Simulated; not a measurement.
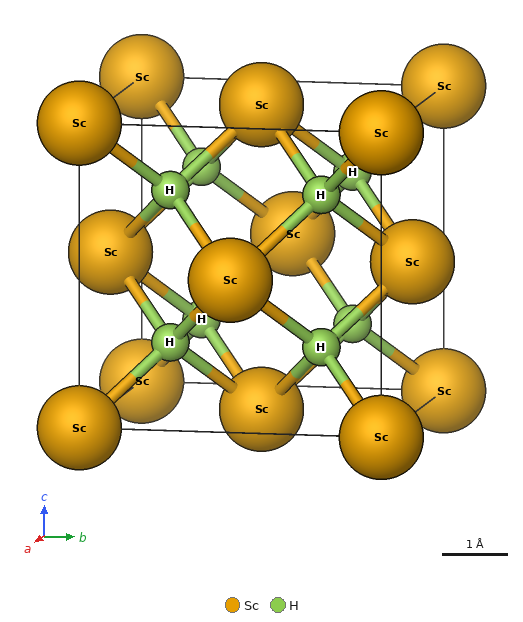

Fig. 1: The input geometry (ball-and-stick view of the cell 4 times as large as that of the calculation, set on its symmetry axes, seen slightly off an axis).

**Run report: ScH2, band-structure calculation**

The run: band-structure calculation of ScH2 (Fm-3m, 3 atoms in the cell). Method and program: DFT PBE, scalar-relativistic, plane waves, PAW, no spin polarisation.

The structure derives from an entry of the Crystallography Open Database.

## Input
```yaml
crystal:
  lattice:
    - [0.0, 2.3878011864, 2.3878011864]
    - [2.3878011864, 0.0, 2.3878011864]
    - [2.3878011864, 2.3878011864, 0.0]
  atoms:
    - { symbol: Sc, position: [0.0, 0.0, 0.0] }
    - { symbol: H, position: [0.25, 0.25, 0.25] }
    - { symbol: H, position: [0.75, 0.75, 0.75] }
basis:
  ecutwfc: 420
kpoints:
  mp_grid: { grid: [16, 16, 16] }
  band_path:
    path:
      - [[0.0, 0.0, 0.0], [0.5, 0.0, 0.5], [0.625, 0.25, 0.625]]
      - [[0.375, 0.375, 0.75], [0.0, 0.0, 0.0], [0.5, 0.5, 0.5], [0.5, 0.25, 0.75], [0.5, 0.0, 0.5]]
    npoints: 14
hamiltonian:
  xc: pbe
scf:
  occupations: { method: gaussian, width: 0.1 }
  n_extra_bands: 7
output:
  forces: true
  stress: true
  eigenvalues: true
  populations: true
  dos: { projected: true, de: 0.02, nscf_kmesh: { grid: [24, 24, 24] } }
  bader: true
  write_density: true
  write_potential: true
  elf: true
  volumetric_format: npy
```

Run as:
```bash
dft run input.yaml --threads 1 --pin off --max-ram 2560MiB --backend cpu --events-out ev --progress --plain --runs-dir out
```

## Output
```
scf.n_extra_bands = 7 over 7 filled bands (N_el = 13.0): the run solves 14 bands
Engine: dft, aarch64-unknown-linux-gnu
Pseudopotentials: kind: paw
Pseudopotential: Sc, paw, valence charge 11, recommended cutoff 420 eV (normal), Sc.paw
Pseudopotential: H, paw, valence charge 1, recommended cutoff 420 eV (normal), H.paw
Functional definition: PBE
  parameter kappa = 0.804
  parameter beta = 0.06672455060314922
  exchange = pbe_x(kappa = kappa, mu = beta*pi^2/3)
  correlation = pbe_c(beta = beta)
Crystal: 3 atoms, lattice volume = 27.229 Å³
Basis set: ecut = 420 eV, 531 PW (Γ), exchange–correlation on 48×48×48 points (8 copies of the dense FFT grid, shifted against one another)
Bands: 14, of which v1, the nominal top of the filled ones, is band 7 counted from 1 (6 counted from 0)
Symmetry: 48 space group operations
Space group: Fm-3m (ITA 225), of the structure as read, at distance tolerance 3.0e-5 Å
k-points: 145 of 4096
Non-local potential: Sc, projectors of the file, l = 0: 3, l = 1: 2, l = 2: 3, l = 3: 1
Non-local potential: H, projectors of the file, l = 0: 2, l = 1: 1
PAW form: soft (Blöchl's): semilocal exchange-correlation on the pseudo side does not see the compensation charge
PAW one-centre angular grid: Sc, 590 points (default); XC on 64 Gauss nodes
PAW one-centre angular grid: H, 110 points (default); XC on 64 Gauss nodes
Initial density: superposition of atomic densities (neutral atoms: chi_scale 0, normalization atom), corrected by the library's trained network
Initial wavefunctions: pseudopotential atomic-orbital guess
Functional: x = pbe(κ = 0.804, μ = 0.2195149727645171), c = pbe(β = 0.06672455060314922)
SCF iter   1: F=—  HF=-2169.579045 eV  |F-HF|=—  |Δ(HF+E_count)|=         —  Δρ=5.36e-4  dr2=4.67e-5  ethr=1.77e-3  ⟨swp⟩=4.4  Hψ=9747  notcnv=0
preconditioner: auto → none  [metal: Δε(μ)=0.029 eV  Ē_g=9.747 eV  σ=0.100 eV  W_gap=0.16  n_scr=8 (ndim 8)  ℏωp=15.9 eV  f_vac=0.000  D(μ)=0.71/eV (n_scr^D=0)  sad-step TF]
SCF iter   2: F=—  HF=-2169.578717 eV  |F-HF|=—  |Δ(HF+E_count)|=   3.28e-4  Δρ=2.34e-4  dr2=3.87e-6  ethr=3.59e-7  ⟨swp⟩=2.0  Hψ=3788  notcnv=0
SCF iter   3: F=—  HF=-2169.578779 eV  |F-HF|=—  |Δ(HF+E_count)|=   6.19e-5  Δρ=1.05e-4  dr2=7.14e-7  ethr=2.98e-8  ⟨swp⟩=2.9  Hψ=2623  notcnv=0
iter 4 did not close the SCF: its close was put off for the readings that it lacked (scf_convergence_deferred on its scf_iter line)
SCF iter   4: F=-2169.578793 eV  HF=-2169.578793 eV  |F-HF|=5.79e-9  |Δ(HF+E_count)|=   1.41e-5  Δρ=1.11e-5  dr2=2.83e-8  ethr=5.49e-9  ⟨swp⟩=3.0  Hψ=2688  notcnv=0
iter 5 did not close the SCF: its close was put off for the readings that it lacked (scf_convergence_deferred on its scf_iter line)
SCF iter   5: F=-2169.578793 eV  HF=-2169.578793 eV  |F-HF|=1.76e-10  |Δ(HF+E_count)|=  6.09e-11  Δρ=4.52e-6  dr2=6.08e-9  ethr=2.18e-10  ⟨swp⟩=1.9  Hψ=1994  notcnv=0
SCF iter   6: F=-2169.578793 eV  HF=-2169.578793 eV  |F-HF|=1.36e-12  |Δ(HF+E_count)|=   2.06e-9  Δρ=2.33e-7  dr2=1.22e-11  ethr=4.68e-11  ⟨swp⟩=6.1  Hψ=9592  notcnv=0
SCF 1 converged in 6 iterations: F = -2169.578793 eV  dr2 = 1.22e-11
  greatest PAW one-centre occupation: 0.998 electrons in one spin orbital (limit 2), on the Sc atom at site 0 (counted from 0), in its partial waves of l = 0
NSCF: frozen V_eff on 86 k-points
NSCF: frozen V_eff on 413 k-points
SCF converged after 6 iterations
Free energy (F): -2169.578793 eV
Harris-Foulkes:  -2169.578793 eV  (|F-HF|=1.36e-12)
Internal energy: -2169.575266 eV  (E = F + TS)
E sigma→0 (E₀):  -2169.577029 eV
Entropy (-TS):   -0.003527 eV (-1.176 meV/atom)
Fermi energy:    9.298103 eV
--- Per-component energies (eV) ---
  E_band       = -168.477785
  E_kinetic    = 291.037060
  E_local      = -843.419348  (includes V_loc(G=0)·N_el)
  E_nonlocal   = 84.040341
  E_hartree    = 285.815835
  E_xc         = -124.240954
  E_vxc        = -155.021779  (∫ρ·V_xc dr)
  E_paw        = -956.115269  (= ΣΔE_a)
  E_vpaw       = -116.743106  (= ΣTr[D̂ρ^β])
  E_aug_tail   = -0.002554  (compensation charges beyond the density's cutoff)
  E_ewald      = -906.690377
  E_smearing   = -0.003527  (= −TS)
  E_closure    = -0.000000  (closes the sum)
  Σ components = -2169.578793   (vs F -2169.578793, Δ=0.00e0)
--- Forces (eV/Å), atoms counted from 1 ---
  atom   1  Sc    -0.00000000     0.00000000    -0.00000000
  atom   2  H      0.00000000    -0.00000000     0.00000000
  atom   3  H      0.00000000     0.00000000     0.00000000
  max |Σ_I F_I| component: 7.95e-19 eV/Å
--- Stress (GPa, compression-positive) ---
       -0.005645       0.000000       0.000000
       -0.000000      -0.005645       0.000000
        0.000000       0.000000      -0.005645
  P = ⅓ Tr σ = -0.0056 GPa (-0.056 kbar)
--- Band table (eV; the first three rows and the last of 145) ---
  k-point 0: bands = ["-40.2750", "-18.7498", "-18.7498", "-18.7498", "0.3061", "9.3397", "10.2016", "10.2016", "10.2016", "11.9079", "11.9079", "21.3234", "23.4339", "23.4339"]
  k-point 1: bands = ["-40.2733", "-18.7632", "-18.7514", "-18.7514", "0.3890", "8.6677", "10.2386", "10.2386", "10.9384", "11.8810", "11.8810", "20.7212", "23.4793", "23.4793"]
  k-point 2: bands = ["-40.2685", "-18.8014", "-18.7560", "-18.7560", "0.6316", "7.7833", "10.3349", "10.3349", "11.8217", "11.8217", "11.9996", "19.6709", "22.9512", "23.5741"]
  k-point 144: bands = ["-40.2159", "-18.9739", "-18.9739", "-18.8653", "4.5768", "4.5768", "8.2960", "11.1860", "12.7995", "13.8403", "13.8403", "15.3706", "16.9091", "21.8186"]
--- Löwdin populations: 3 sites ---
  site symbol       q [e]
     0     Sc     10.4079
     1      H      1.2653
     2      H      1.2653
  spilling = 0.004732 (of n_electrons = 13.000000)
--- Bader charges: 3 sites ---
  site symbol  charge [e]  shift [e]
     0     Sc      1.5610     0.0005
     1      H     -0.7805     0.0002
     2      H     -0.7805     0.0002
  estimated error of the sums over rays = 4.2e-4 e
```

## File bader_charges.tsv
```
# site	symbol	x_ang	y_ang	z_ang	partial_charge_e	electrons	volume_ang3	relative_density_drop	shared_charge_e	partial_wave_shift_e
# quadrature_error_electrons = 4.2e-4
0	Sc	0.0000	0.0000	0.0000	1.56101	19.43899	11.12	-	1.56101	0.00047
1	H	1.1939	1.1939	1.1939	-0.78050	1.78050	8.06	-	-0.78050	0.00024
2	H	3.5817	3.5817	3.5817	-0.78051	1.78051	8.06	-	-0.78051	0.00024
```

## File populations.tsv
```
# site	symbol	l	j	q
# orbitals = lowdin
# n_electrons = 13.000000
# spilling = 0.004732
0	Sc	0_3S	-	1.964100
0	Sc	0_4S	-	0.423252
0	Sc	1_3P	-	5.995959
0	Sc	2_3D	-	2.024575
1	H	0_1S	-	1.265297
2	H	0_1S	-	1.265297
```

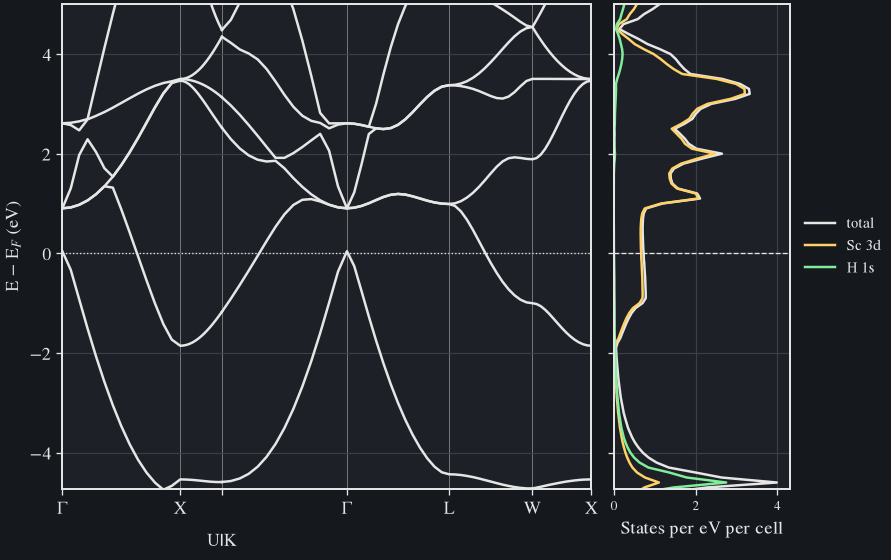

Fig. 2: Band structure along Γ–X–U|K–Γ–L–W–X and density of states (projected on Löwdin-orthogonalised atomic shells), with energies from the Fermi level. Bands cross the Fermi level: a metal at this level of theory.

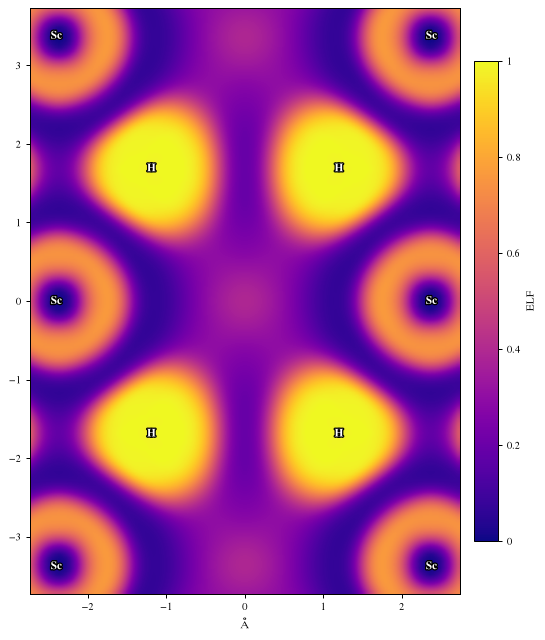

Fig. 3: ELF on the (110) plane of the conventional cell. Atoms in the plane: Sc and H. Sc–H (2.07 Å): the ELF climbs to about 1 towards the hydrogen, as it does in any bond to H. The strong features right at Sc lie inside the PAW spheres (semicore, d or f shells) and say nothing about bonding. In a PAW calculation such maps are meaningful between the atoms, not at the nuclei.

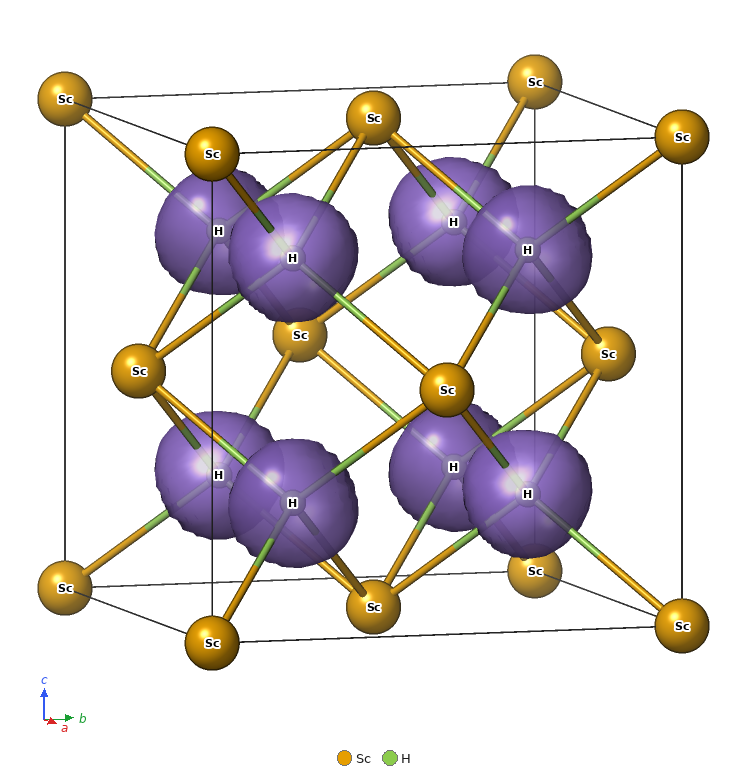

Fig. 4: Isosurface of the ELF at 0.9 (purple), seen slightly off an axis. Core shells and regions of very low density are left out. Sticks mark near contacts. The outline is the cell set on symmetry axes. Along the contacts the grid gives the following. Sc–H (2.07 Å): the ELF climbs to about 1 towards the hydrogen.

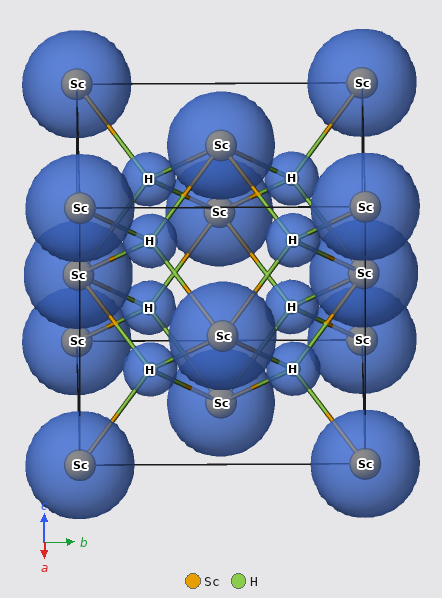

Fig. 5: Isosurface of the valence pseudo-density at 0.6 e/Å³ (blue), seen at an oblique angle. Sticks mark near contacts. The outline is the cell set on symmetry axes. At this value the density breaks into separate islands; it holds about 65 % of the electrons treated as valence (semicore included). It is pinched off along the Sc–H (2.07 Å) contacts. On the grid the lowest density along these lines, outside the cores, is 0.26 e/Å³ (Sc–H, 2.07 Å).

## Summary

```tsv
quantity	value
outcome	converged
space group (tolerance 0.01 Å)	Fm-3m (225)
electrons treated	13
free energy	−2169.5788 eV
Fermi energy	9.298 eV
gap on the k-point mesh	none (metallic)
pressure	−0.01 GPa
largest force (length of the vector)	under 0.001 eV/Å
hardware	1 thread of an Arm (aarch64) CPU, shared host
wall time	16 s
peak memory	0.34 GiB
```
